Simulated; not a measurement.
FeNiGe. A set of calculations on one system.

Space group P6_3/mmc; spin-polarised. Net moment 4.6 μB in the 6-atom cell of the calculation; other magnetic orders weren't tried. The cell comes from a database of computed structures, not from a measurement.

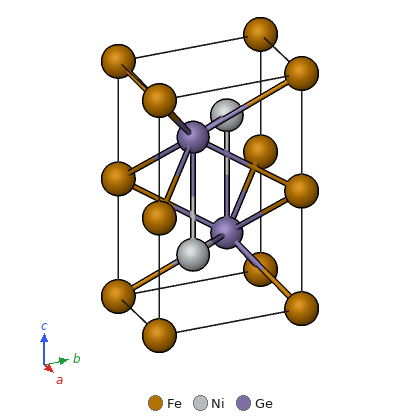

The conventional cell.

Input

```
crystal:
  lattice:
    - [4.0688679772, 0.0, 0.0]
    - [-2.0344339886, 3.5237430329, 0.0]
    - [0.0, 0.0, 5.083279]
  atoms:
    - { symbol: Fe, position: [0.0, 0.0, 0.5], spin: 4.0 }
    - { symbol: Fe, position: [0.0, 0.0, 0.0], spin: 4.0 }
    - { symbol: Ni, position: [0.66666667, 0.33333333, 0.25] }
    - { symbol: Ni, position: [0.33333333, 0.66666667, 0.75] }
    - { symbol: Ge, position: [0.66666667, 0.33333333, 0.75] }
    - { symbol: Ge, position: [0.33333333, 0.66666667, 0.25] }
magnetization:
  spin_polarized: true
basis:
  ecutwfc: 420
  fft_grid_basis: typed
kpoints:
  mp_grid: { grid: [9, 9, 8] }
hamiltonian:
  xc: pbe
  pseudopotentials: { kind: paw }
scf:
  occupations: { method: gaussian, width: 0.05 }
output:
  forces: true
  stress: true
  eigenvalues: true
  bader: true
  write_density: true
  volumetric_format: npy
  populations: true
  elf: true
```

Command:

```sh
dft run input.yaml --threads 2 --pin off --max-ram 4096MiB --backend cpu --events-out ev --progress --plain --runs-dir out
```

The picture shows the conventional cell (a = 4.07 Å, b = 4.07 Å, c = 5.08 Å, α = 90.00°, β = 90.00°, γ = 120.00°).

The calculation used DFT PBE, scalar-relativistic, plane waves, PAW.

Core electrons are frozen (PAW), so the maps are meaningful between the atoms, not at the nuclei.

Part 1: Bonding charge

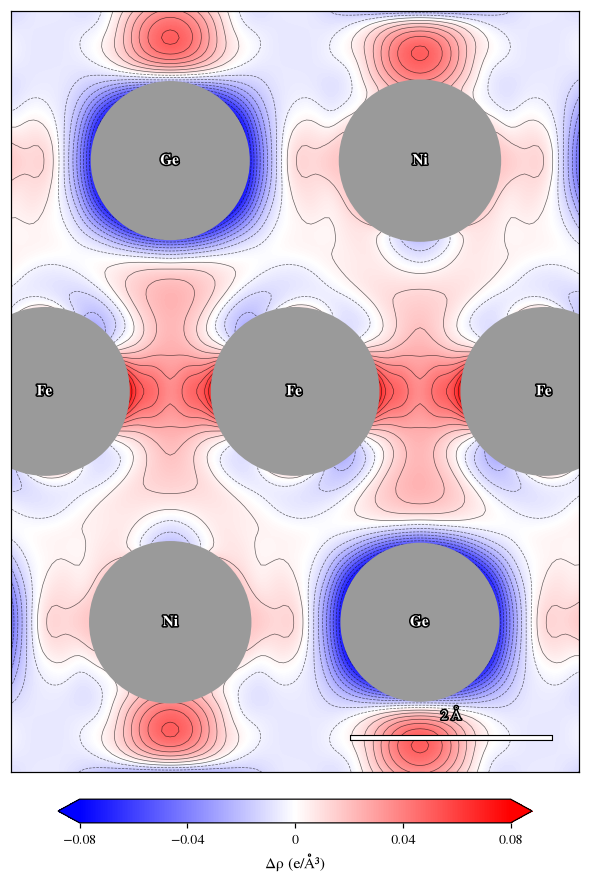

*Density of the crystal less the sum of free-atom densities: a map on the (110) plane of the conventional cell, with grey discs over the atomic cores. Cores are masked to 0.9 Å (Fe), 0.8 Å (Ni) and 0.8 Å (Ge).*

Q: Where does charge go when the atoms form this crystal?

A: Ge–Ni (2.35 Å): Δρ is +0.05 e/Å³ at the midpoint.
- Fe–Fe (2.54 Å): Δρ is +0.04 e/Å³ at the midpoint.
- Fe–Ni (2.67 Å): Δρ is +0.006 e/Å³ at the midpoint.
- Fe–Ge (2.67 Å): Δρ is about zero at the midpoint.
- Over the whole cell, outside the masked cores, the largest gain lies at the edge of the masked core of Fe, and the largest loss lies at the edge of the masked core of Ge.
- In all about 0.12 e an atom is rearranged against the free atoms.
- Bader charges: Fe +0.30, Ni −0.28 and Ge −0.02 e. Among metals such charges hang on how the charge between the atoms is shared out.

Part 2: States by energy

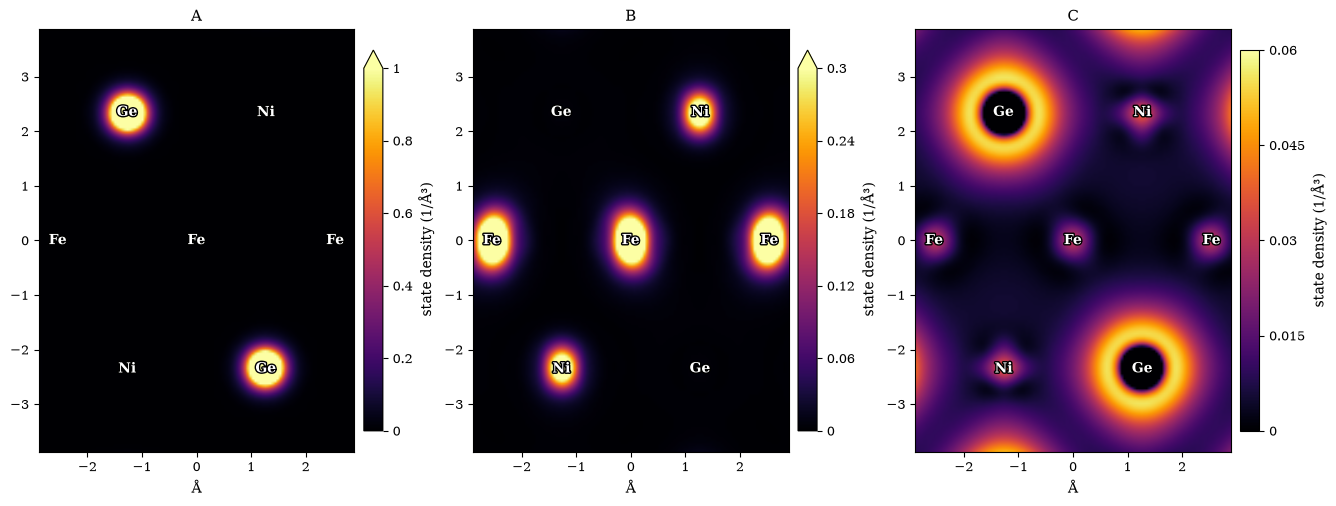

FeNiGe: densities of the states in three energy windows, on the (110) plane of the conventional cell.

Q: Match the panels to the energy ranges (zero at the Fermi level): −24.83 to −24.69 eV, −12.7 to −8.7 eV and −0.25 to +0.25 eV.

A: Panel A: −24.83 to −24.69 eV, a separate group of bands (semicore or deep states), mainly Ge 3d (over 95 %).
Panel B: −0.25 to +0.25 eV, the states at the Fermi level, mainly Fe 3d (65 %), Ni 3d (20 %) and Ge 4p (10 %).
Panel C: −12.7 to −8.7 eV, a separate group of bands, mainly Ge 4s (60 %), Ni 4s (10 %) and Fe 4s (10 %).
The characters are Löwdin shares on a minimal set of atomic orbitals.

Part 3: Moving an atom

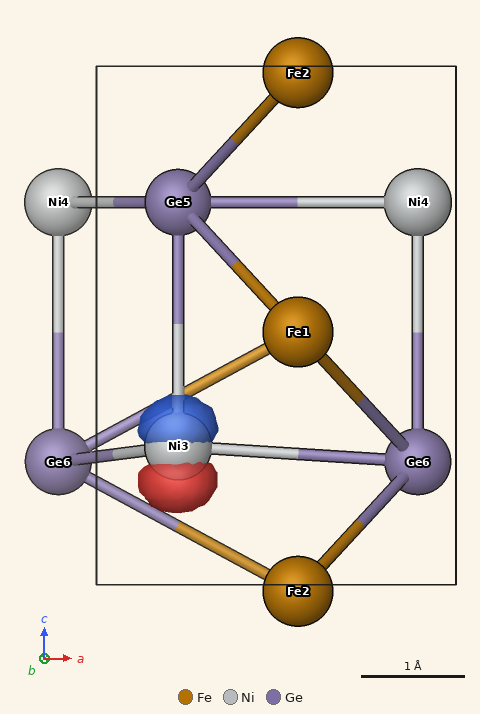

FeNiGe: one atom of the 6-atom cell (and its periodic copies) was moved a little. Density after less density before, blue at +5 and red at −5 e/Å³, seen along the b axis; cell a = 4.07 Å, b = 4.07 Å, c = 5.08 Å, α = 90.00°, β = 90.00°, γ = 120.00°. The lobes lie largely inside the PAW sphere, where the density is a smoothed one.

Q: Which atom moved, and which way?

A: Ni3 moved towards the blue lobe, upwards in the picture. In the run the shift was 0.15 Å along [0 0 1] in the axes of the cell drawn.

Q: What restoring force does the calculation give for this move?

A: The force on it changes by 0.65 eV/Å along the move, against it: a stiffness of about 4.3 eV/Å² for this sublattice shift.

Part 4: Change of volume

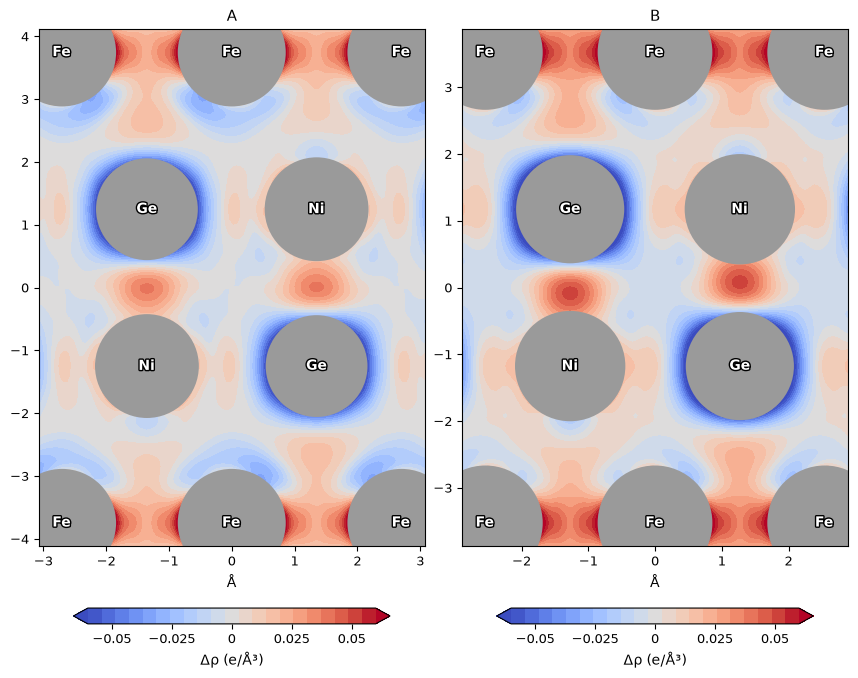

FeNiGe: deformation density on the (110) plane of the conventional cell at two volumes, with the same fractional coordinates and one colour scale. Grey discs cover the cores.

Q: How do the two volumes compare, and how does the bonding charge respond?

A: A is the larger cell: A has 120 % of the volume of B.
- From B to A, Ge–Ni goes from 2.35 to 2.50 Å, and Δρ at its midpoint from +0.05 to +0.04 e/Å³.
- From B to A, Fe–Fe goes from 2.54 to 2.70 Å, and Δρ at its midpoint from +0.04 to +0.02 e/Å³.
- From B to A, Fe–Ni goes from 2.67 to 2.84 Å, and Δρ at its midpoint from +0.006 to about zero e/Å³.
- The pressure is 1 GPa in B and −18 GPa in A.
- The rearranged charge is 0.12 e an atom in B and 0.12 e in A.
- The net moment is 4.61 μB a cell in B and 5.74 μB in A.

Part 5: Putting it together

The two pressures give a mean stiffness −ΔP/Δln V of about 103 GPa over this range, with the atoms held at their fractional positions.

Run times: 110 s (base cell), 43 s (state densities), 3.6 min (moved atom) and 2.8 min (scaled cell), on 2 threads of Arm Neoverse N1, with other jobs on the host.
